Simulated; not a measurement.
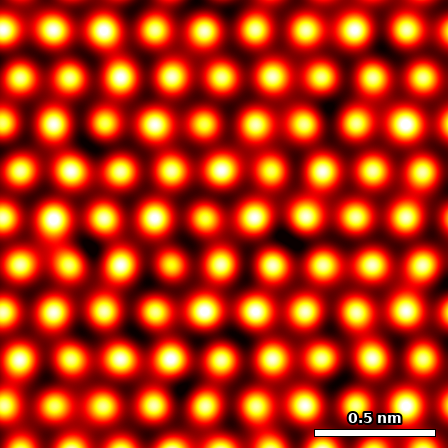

Dark-field STEM-like image of Co (P6_3/mmc, No. 194). The image is simulated as a sum over atoms of Z^1.8, blurred by a 1.16 Å probe (no channelling). The probe carries 15 % of its weight in a tail 2.5 times as wide. The speckle of an amorphous layer was added. Atomic positions: coordinates from a relaxation with DFT PBEsol, scalar-relativistic, plane waves, PAW.

```cif
data_structure
_symmetry_space_group_name_H-M 'P 1'
_symmetry_Int_Tables_number 1
_cell_length_a 2.4568
_cell_length_b 2.4568
_cell_length_c 3.9685
_cell_angle_alpha 90.000
_cell_angle_beta 90.000
_cell_angle_gamma 120.000
_cell_volume 20.74
loop_
_atom_site_label
_atom_site_type_symbol
_atom_site_fract_x
_atom_site_fract_y
_atom_site_fract_z
_atom_site_occupancy
Co1 Co 0.33333 0.66667 0.25000 1
Co2 Co 0.66667 0.33333 0.75000 1
```

> Along which zone axis is the crystal seen: [310], [211], [201] or [100]? (Directions equivalent by symmetry count as one.)

[100]. The projected cells are 0.80 × 3.97 Å, 90° for [310]; 1.90 × 1.90 Å, 100° for [211]; 1.54 × 2.26 Å, 110° for [201]; 2.13 × 3.97 Å, 90° for [100], and the image repeats as the [100] one does.

Cost: the PBEsol cell relaxation behind this (2 atoms in its input) took 83 s of wall time on one thread (processor not recorded). The program was a development build.
